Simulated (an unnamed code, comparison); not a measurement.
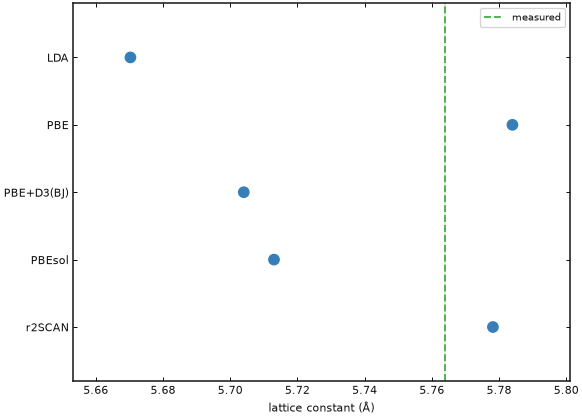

The plot gives the computed lattice constant c (P6_3/mcm, standard setting) by several levels of theory beside the measured value for Zr₅Sb₃ (hexagonal Mn5Si3-type), space group P6_3/mcm (No. 193).

Calculation (unnamed code): density functional and related methods for the ideal system with static nuclei, beside a published experiment.

The measurement: powder XRD Rietveld refinement; arc-melted polycrystal, minor impurity peaks below 5%.

Settings: LDA: 420 eV, k mesh 6×6×6, own relaxed cell; PBE: 420 eV, k mesh 6×6×6, own relaxed cell; PBE+D3(BJ): 420 eV, k mesh 6×6×6, own relaxed cell; PBEsol: 420 eV, k mesh 6×6×6, own relaxed cell; r2SCAN: 500 eV, k mesh 6×6×6, own relaxed cell.

> What is the measured value?

The measured value is 5.7640 ± 0.0003 Å.

> Which level comes nearest, and how far is each from the measurement?

Nearest: r2SCAN. From nearest to farthest: r2SCAN 5.778 (+0.2 %); PBE 5.784 (+0.3 %); PBEsol 5.713 (−0.9 %); PBE+D3(BJ) 5.704 (−1.0 %); LDA 5.670 (−1.6 %) (values in Å).

> Do the levels err to one side?

The measurement lies within the span of the levels: LDA falls short and PBE overshoots, the usual pattern of over- and underbinding.

Keep in mind: about the measurement: sample contains under 5% impurity, possibly orthorhombic Y5Bi3-type Zr5Sb3; measurement temperature not stated; about the measurement and the calculation: same lattice constant of the same hexagonal phase; measured at an unstated temperature, computed with static nuclei.

Notes kept with the whole set of runs made for this paper; some concern runs or levels that aren't shown here:
- Cells, moduli and phonons were computed without spin-orbit coupling.

Wall time of the runs with 16 atoms in the input, where recorded: PBE single point, 11 s; LDA cell relaxation, 2.6 min; PBEsol cell relaxation, 2.7 min; PBE+D3(BJ) cell relaxation, 2.7 min; PBE cell relaxation, 2.8 min; r2SCAN cell relaxation, 4.4 min. They ran on 4 threads of Intel Xeon at 2.7 GHz. Launch command: `dft run input.yaml --threads 4 --pin off --max-ram 10240MiB --backend cpu --events-out ev --progress --plain --runs-dir out`. Each time covers all that its run computed. The hosts were shared, so the times are rough. The unnamed code was a development build.
